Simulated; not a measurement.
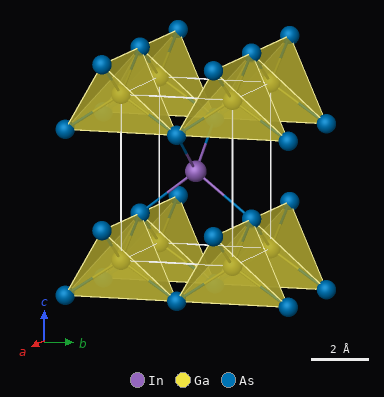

We look at a polyhedral model of the crystal slightly off an axis. Atoms at the boundary of the conventional unit cell (the box) are drawn once for each face, edge or corner they touch. Some atoms of the next cells are drawn as well.

Sticks mark As–Ga up to 3.13 Å, As–In up to 3.30 Å (cut-off distances).

The composition is InGaAs2.

Q: How is In coordinated?

A: Four As in a tetrahedral arrangement at about 2.6 Å.

Q: Is the bonded network molecular, chain-like, layered or three-dimensional?

A: The bonds build a three-dimensional framework.

Q: What polyhedra appear, and what do they share?

A: The polyhedra are GaAs4 tetrahedra; they share corners.

Its origin is a structure listed in the Materials Project. Earlier steps of the study, as a rule a relaxation of our own, may have changed the cell and positions, so they can lie some per cent off the listed ones. It went into a calculation with the program.

Timing: a run of the r2SCAN single point behind this (4 atoms in its input) took 36 s of wall time on one thread of Intel Xeon Platinum 8375C (Ice Lake), with a peak memory of 0.65 GiB. The host was shared with other jobs. The program was a development build.
